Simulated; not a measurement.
# Geometry relaxation of W (part 3 of 3)

Continued. System: W (slab, 16 atoms in the cell). Method: DFT PBE+D3(BJ), scalar-relativistic, plane waves, PAW, no spin polarisation; cutoff 420 eV, 3×3×1 k-mesh, Gaussian smearing of 0.1 eV. The structure derives from an entry of the Crystallography Open Database. The input holds or restrains some coordinates. It belongs to a series of runs on one base structure; here: clean slab, lower planes held.

Geometry of the input (Å; fractional positions):
```
6.3187  0.0000  0.0000
0.0000  6.3187  0.0000
0.0000  0.0000  20.7391
W  0.2500  0.7500  0.3857
W  0.2500  0.2500  0.3857
W  0.7500  0.7500  0.3857
W  0.7500  0.2500  0.3857
W  0.5000  0.5000  0.4619
W  0.5000  0.0000  0.4619
W  0.0000  0.5000  0.4619
W  0.0000  0.0000  0.4619
W  0.7500  0.2500  0.5381
W  0.7500  0.7500  0.5381
W  0.2500  0.2500  0.5381
W  0.2500  0.7500  0.5381
W  0.0000  0.0000  0.6143
W  0.0000  0.5000  0.6143
W  0.5000  0.0000  0.6143
W  0.5000  0.5000  0.6143
```

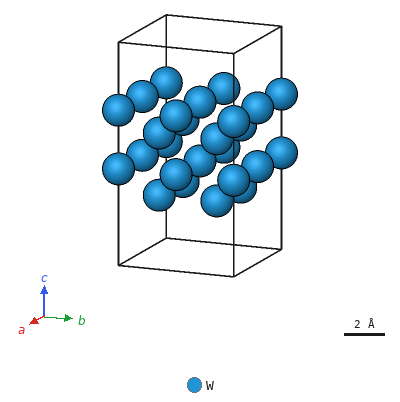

The geometry at step 3 of the log (spheres-only view of the cell of the calculation, with the vacuum cut short, seen slightly off an axis).

Output, continued:
```
  k-point 1: bands = ["-69.6509", "-69.6191", "-69.5925", "-69.5879", "-69.5676", "-69.5577", "-69.5533", "-69.5498", "-69.5247", "-69.5225", "-69.4977", "-69.4928", "-69.4649", "-69.4603", "-69.4372", "-69.4074", "-34.4315", "-34.4217", "-34.4131", "-34.3879", "-34.3738", "-34.3469", "-34.2713", "-34.2028", "-34.1792", "-34.1759", "-34.1657", "-34.1208", "-34.0723", "-34.0423", "-34.0416", "-34.0295", "-33.9770", "-33.8945", "-33.8735", "-33.8453", "-33.8227", "-33.8210", "-33.7920", "-33.7817", "-33.7682", "-33.7483", "-33.6938", "-33.6894", "-33.6573", "-33.6251", "-33.5984", "-33.5620", "-33.5535", "-33.5415", "-33.5126", "-33.4964", "-33.4901", "-33.4900", "-33.4479", "-33.3934", "-33.3732", "-33.3367", "-33.3299", "-33.3146", "-33.3138", "-33.3116", "-33.2792", "-33.2665", "-3.6024", "-2.2031", "-1.4874", "-1.1296", "-0.7923", "-0.7212", "-0.6152", "-0.5754", "-0.5059", "-0.3309", "-0.0808", "0.0961", "0.1186", "0.2244", "0.3536", "0.6783", "0.7905", "0.9585", "1.2313", "1.2603", "1.3517", "1.3789", "1.3972", "1.5617", "1.5701", "1.7839", "1.9432", "1.9949", "2.0573", "2.5792", "2.6156", "2.6461", "2.6766", "2.7803", "2.9016", "3.0047", "3.1086", "3.4080", "3.4284", "3.6093", "3.6556", "3.6653", "3.7812", "3.8127", "3.8852", "3.9070", "4.1674", "4.3455", "4.4122", "4.4227", "4.4249", "4.5203", "4.5393", "4.7194", "4.9517", "5.4252", "5.4362", "5.5080", "5.6203", "5.6812", "5.8436", "5.8846", "6.0066", "6.0442", "6.0649", "6.0917", "6.2105", "6.2706", "6.2907", "6.4131", "6.5946"]
  k-point 2: bands = ["-69.6395", "-69.6124", "-69.6124", "-69.5973", "-69.5586", "-69.5503", "-69.5488", "-69.5488", "-69.5251", "-69.5197", "-69.5197", "-69.5048", "-69.4512", "-69.4408", "-69.4408", "-69.4163", "-34.3798", "-34.3798", "-34.3752", "-34.3188", "-34.2927", "-34.2927", "-34.2578", "-34.2457", "-34.1912", "-34.1755", "-34.1755", "-34.1748", "-34.0884", "-34.0884", "-34.0604", "-34.0560", "-34.0336", "-33.9220", "-33.8794", "-33.8794", "-33.8668", "-33.8618", "-33.8509", "-33.8509", "-33.7881", "-33.6999", "-33.6999", "-33.6435", "-33.5805", "-33.5805", "-33.5704", "-33.5531", "-33.5522", "-33.5472", "-33.5472", "-33.5080", "-33.4965", "-33.4524", "-33.4471", "-33.4471", "-33.3420", "-33.3283", "-33.3283", "-33.3060", "-33.3020", "-33.3020", "-33.2942", "-33.2749", "-3.0368", "-1.7223", "-1.7223", "-1.0048", "-0.9610", "-0.4740", "-0.4740", "-0.0657", "0.0094", "0.1610", "0.1610", "0.2000", "0.5392", "0.6694", "0.6876", "0.6876", "0.7975", "0.7975", "0.9402", "1.0534", "1.2433", "1.4292", "1.4292", "1.5492", "1.5765", "1.6571", "1.6571", "1.9817", "2.0134", "2.0148", "2.1253", "2.2423", "2.2423", "2.4655", "2.5057", "2.5057", "2.5323", "2.9038", "2.9038", "3.5565", "3.5565", "3.5730", "3.6829", "3.7258", "3.8327", "3.8714", "3.8714", "4.0178", "4.0178", "4.0402", "4.2386", "4.4281", "4.5893", "4.7867", "4.8271", "4.8271", "5.0904", "5.5721", "5.5721", "5.6142", "5.6142", "5.6489", "5.7355", "5.9827", "5.9827", "6.0934", "6.1356", "6.4228", "6.5516", "6.6570", "6.6570"]
--- Relaxed structure (5 steps of the walk, 4 accepted, 0 SCFs on fresh bases) ---
  F+E_penalty+E_count = -166143.20981483 eV   max|allowed force component| = 1.302e-2 eV/Å
  atoms:
    - { symbol: W, position: [0.25, 0.7499999999999999, 0.38574549930000007] }
    - { symbol: W, position: [0.25, 0.25, 0.38574549930000007] }
    - { symbol: W, position: [0.7499999999999999, 0.7499999999999999, 0.38574549930000007] }
    - { symbol: W, position: [0.7499999999999999, 0.25, 0.38574549930000007] }
    - { symbol: W, position: [0.5, 0.5, 0.46191516640000013] }
    - { symbol: W, position: [0.5, 0.0, 0.46191516640000013] }
    - { symbol: W, position: [0.0, 0.5, 0.46191516640000013] }
    - { symbol: W, position: [0.0, 0.0, 0.46191516640000013] }
    - { symbol: W, position: [0.7499999999999999, 0.25, 0.5417508207573791] }
    - { symbol: W, position: [0.7499999999999999, 0.7499999999999999, 0.5417508207573791] }
    - { symbol: W, position: [0.25, 0.25, 0.5417508207573791] }
    - { symbol: W, position: [0.25, 0.7499999999999999, 0.5417508207573791] }
    - { symbol: W, position: [-2.628876113651305e-18, -8.058045249655113e-34, 0.6101319700709151] }
    - { symbol: W, position: [-2.6288761136513055e-18, 0.5, 0.6101319700709151] }
    - { symbol: W, position: [0.5, -1.0520225742605288e-33, 0.6101319700709151] }
    - { symbol: W, position: [0.5, 0.5, 0.6101319700709151] }
```

Trajectory as extended XYZ (Å, eV, eV/Å), 5 frames, from step=1 to step=5:
```
16
Lattice="6.3187 0.0000 0.0000 0.0000 6.3187 0.0000 0.0000 0.0000 20.7391" Properties=species:S:1:pos:R:3:forces:R:3 step=1 energy=-166142.61129
W     1.5797    4.7391    8.0000    0.0000   0.0000   1.6493
W     1.5797    1.5797    8.0000    0.0000   0.0000   1.6493
W     4.7391    4.7391    8.0000    0.0000   0.0000   1.6493
W     4.7391    1.5797    8.0000    0.0000   0.0000   1.6493
W     3.1594    3.1594    9.5797    0.0000   0.0000  -2.0549
W     3.1594    0.0000    9.5797    0.0000   0.0000  -2.0549
W     0.0000    3.1594    9.5797    0.0000   0.0000  -2.0549
W     0.0000    0.0000    9.5797    0.0000   0.0000  -2.0549
W     4.7391    1.5797   11.1594    0.0000   0.0000   2.0548
W     4.7391    4.7391   11.1594    0.0000   0.0000   2.0548
W     1.5797    1.5797   11.1594    0.0000   0.0000   2.0548
W     1.5797    4.7391   11.1594    0.0000   0.0000   2.0548
W     0.0000    0.0000   12.7391    0.0000   0.0000  -1.6492
W     0.0000    3.1594   12.7391    0.0000   0.0000  -1.6492
W     3.1594    0.0000   12.7391    0.0000   0.0000  -1.6492
W     3.1594    3.1594   12.7391    0.0000   0.0000  -1.6492
16
Lattice="6.3187 0.0000 0.0000 0.0000 6.3187 0.0000 0.0000 0.0000 20.7391" Properties=species:S:1:pos:R:3:forces:R:3 step=2 energy=-166142.22413 accepted=F
W     1.5797    4.7391    8.0000    0.0000   0.0000   2.1197
W     1.5797    1.5797    8.0000    0.0000   0.0000   2.1197
W     4.7391    4.7391    8.0000    0.0000   0.0000   2.1197
W     4.7391    1.5797    8.0000    0.0000   0.0000   2.1197
W     3.1594    3.1594    9.5797    0.0000   0.0000  -1.9352
W     3.1594    0.0000    9.5797    0.0000   0.0000  -1.9352
W     0.0000    3.1594    9.5797    0.0000   0.0000  -1.9352
W     0.0000    0.0000    9.5797    0.0000   0.0000  -1.9352
W     4.7391    1.5797   11.3281    0.0000   0.0000  -2.6435
W     4.7391    4.7391   11.3281    0.0000   0.0000  -2.6435
W     1.5797    1.5797   11.3281    0.0000   0.0000  -2.6435
W     1.5797    4.7391   11.3281    0.0000   0.0000  -2.6435
W     0.0000    0.0000   12.5444    0.0000   0.0000   2.4571
W     0.0000    3.1594   12.5444    0.0000   0.0000   2.4571
W     3.1594    0.0000   12.5444    0.0000   0.0000   2.4571
W     3.1594    3.1594   12.5444    0.0000   0.0000   2.4571
16
Lattice="6.3187 0.0000 0.0000 0.0000 6.3187 0.0000 0.0000 0.0000 20.7391" Properties=species:S:1:pos:R:3:forces:R:3 step=3 energy=-166143.20506
W     1.5797    4.7391    8.0000    0.0000   0.0000   1.8505
W     1.5797    1.5797    8.0000    0.0000   0.0000   1.8505
W     4.7391    4.7391    8.0000    0.0000   0.0000   1.8505
W     4.7391    1.5797    8.0000    0.0000   0.0000   1.8505
W     3.1594    3.1594    9.5797    0.0000   0.0000  -1.8545
W     3.1594    0.0000    9.5797    0.0000   0.0000  -1.8545
W     0.0000    3.1594    9.5797    0.0000   0.0000  -1.8545
W     0.0000    0.0000    9.5797    0.0000   0.0000  -1.8545
W     4.7391    1.5797   11.2412    0.0000   0.0000  -0.1586
W     4.7391    4.7391   11.2412    0.0000   0.0000  -0.1586
W     1.5797    1.5797   11.2412    0.0000   0.0000  -0.1586
W     1.5797    4.7391   11.2412    0.0000   0.0000  -0.1586
W     0.0000    0.0000   12.6442    0.0000   0.0000   0.1625
W     0.0000    3.1594   12.6442    0.0000   0.0000   0.1625
W     3.1594    0.0000   12.6442    0.0000   0.0000   0.1625
W     3.1594    3.1594   12.6442    0.0000   0.0000   0.1625
16
Lattice="6.3187 0.0000 0.0000 0.0000 6.3187 0.0000 0.0000 0.0000 20.7391" Properties=species:S:1:pos:R:3:forces:R:3 step=4 energy=-166143.20971
W     1.5797    4.7391    8.0000    0.0000   0.0000   1.8410
W     1.5797    1.5797    8.0000    0.0000   0.0000   1.8410
W     4.7391    4.7391    8.0000    0.0000   0.0000   1.8410
W     4.7391    1.5797    8.0000    0.0000   0.0000   1.8410
W     3.1594    3.1594    9.5797    0.0000   0.0000  -1.8199
W     3.1594    0.0000    9.5797    0.0000   0.0000  -1.8199
W     0.0000    3.1594    9.5797    0.0000   0.0000  -1.8199
W     0.0000    0.0000    9.5797    0.0000   0.0000  -1.8199
W     4.7391    1.5797   11.2392    0.0000   0.0000  -0.0338
W     4.7391    4.7391   11.2392    0.0000   0.0000  -0.0338
W     1.5797    1.5797   11.2392    0.0000   0.0000  -0.0338
W     1.5797    4.7391   11.2392    0.0000   0.0000  -0.0338
W     0.0000    0.0000   12.6553    0.0000   0.0000   0.0124
W     0.0000    3.1594   12.6553    0.0000   0.0000   0.0124
W     3.1594    0.0000   12.6553    0.0000   0.0000   0.0124
W     3.1594    3.1594   12.6553    0.0000   0.0000   0.0124
16
Lattice="6.3187 0.0000 0.0000 0.0000 6.3187 0.0000 0.0000 0.0000 20.7391" Properties=species:S:1:pos:R:3:forces:R:3 step=5 energy=-166143.20982
W     1.5797    4.7391    8.0000    0.0000   0.0000   1.8298
W     1.5797    1.5797    8.0000    0.0000   0.0000   1.8298
W     4.7391    4.7391    8.0000    0.0000   0.0000   1.8298
W     4.7391    1.5797    8.0000    0.0000   0.0000   1.8298
W     3.1594    3.1594    9.5797    0.0000   0.0000  -1.8451
W     3.1594    0.0000    9.5797    0.0000   0.0000  -1.8451
W     0.0000    3.1594    9.5797    0.0000   0.0000  -1.8451
W     0.0000    0.0000    9.5797    0.0000   0.0000  -1.8451
W     4.7391    1.5797   11.2354    0.0000   0.0000   0.0130
W     4.7391    4.7391   11.2354    0.0000   0.0000   0.0130
W     1.5797    1.5797   11.2354    0.0000   0.0000   0.0130
W     1.5797    4.7391   11.2354    0.0000   0.0000   0.0130
W     0.0000    0.0000   12.6536    0.0000   0.0000   0.0023
W     0.0000    3.1594   12.6536    0.0000   0.0000   0.0023
W     3.1594    0.0000   12.6536    0.0000   0.0000   0.0023
W     3.1594    3.1594   12.6536    0.0000   0.0000   0.0023
```

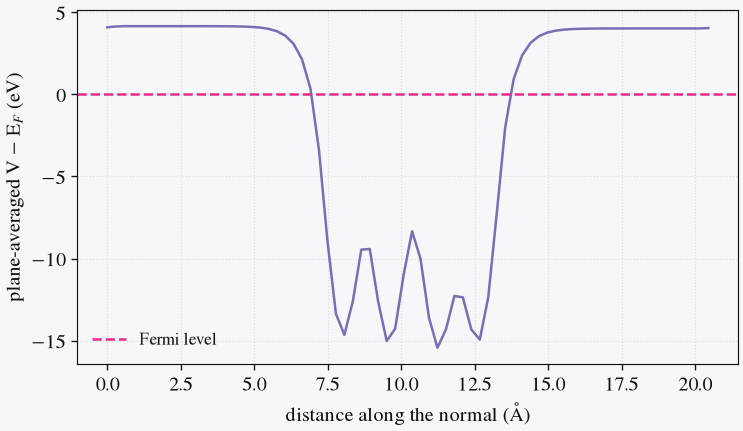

Plane average of the electrostatic potential energy of an electron across the cell, from the Fermi level. The vacuum level lies 4.02 eV above the Fermi level on the upper side and 4.16 eV on the lower.

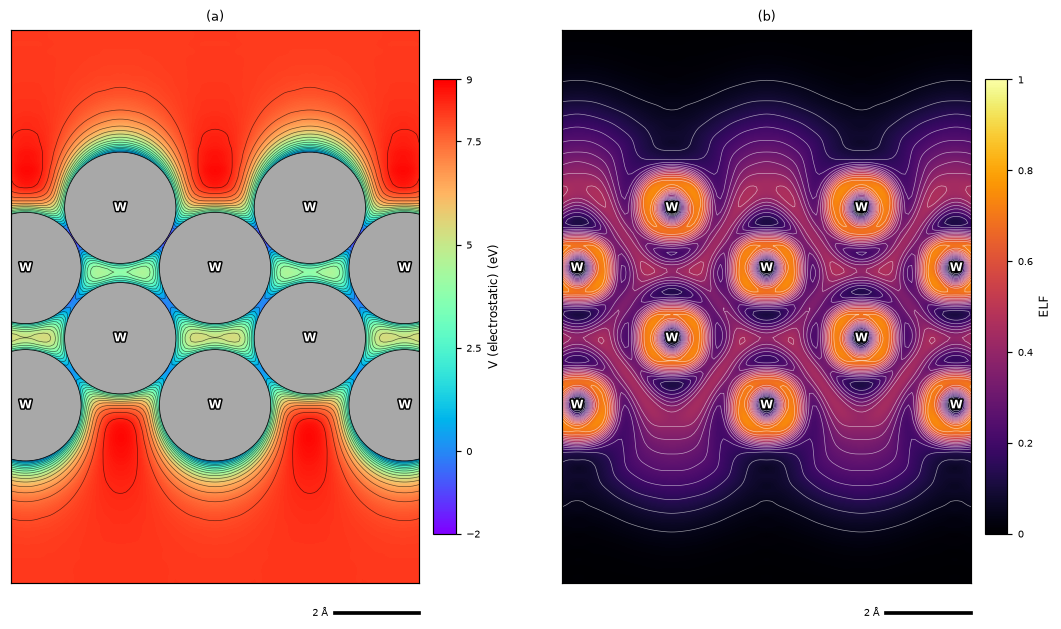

(a) electrostatic potential energy of an electron; (b) electron localisation function on the (11̄0) plane of the calculation cell, a cut from vacuum to vacuum. Grey discs, where drawn, cover atomic cores. The section cuts through W sites. W–W (2.65 Å): the ELF is about 0.45 at the midpoint, as expected for metallic bonding. W–W (2.74 Å): the ELF is about 0.45 at the midpoint (metallic bonding. W–W (2.78 Å): the ELF is about 0.35 at the midpoint, as expected for metallic bonding. The strong features right at W lie inside the PAW spheres (semicore, d or f shells) and say nothing about bonding. The fields are those of the smooth PAW valence density.

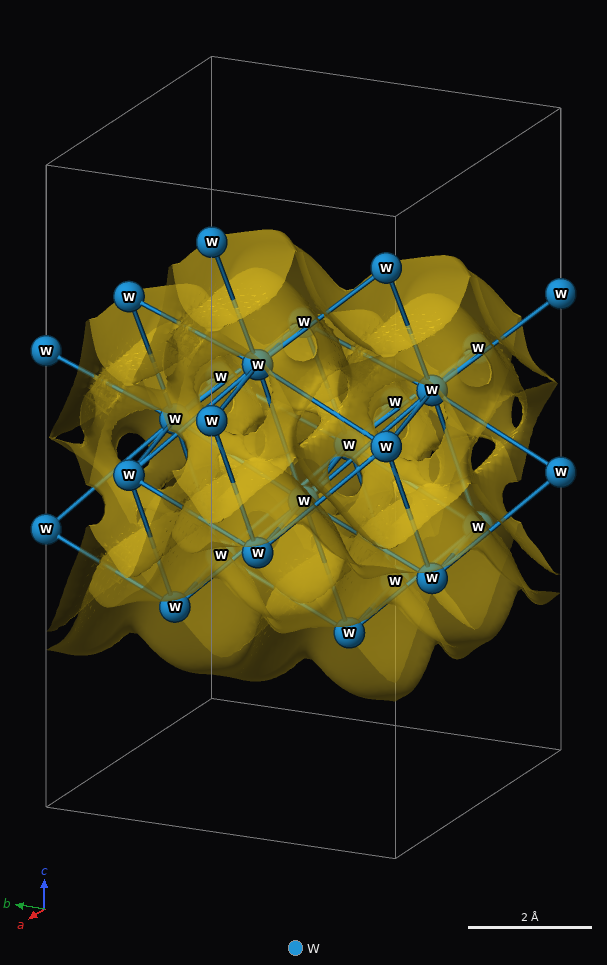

Isosurface of the electron localisation function at 0.4 (yellow), seen at an oblique angle. Core shells and regions of very low density are left out. Sticks mark near contacts. The ELF exceeds this value in sheets that run through the cell in two directions, counted in one cell of 16 atoms. Along the contacts the grid gives the following. W–W (2.65 Å): the ELF is about 0.45 at the midpoint, which marks metallic bonding. W–W (2.74 Å): the ELF is about 0.45 at the midpoint, as expected for nearly free electrons, as in a simple metal.

Run time: a run of the PBE+D3(BJ) relaxation behind this (16 atoms in its input) took 25 s of wall time on 4 threads of Intel Xeon 6975P-C (Granite Rapids), with a peak memory of 1.7 GiB. Launch command: `dft run input.yaml --threads 4 --pin off --max-ram 10240MiB --backend cpu --events-out ev --progress --plain --runs-dir out`. The host was shared, and the program was a development build.
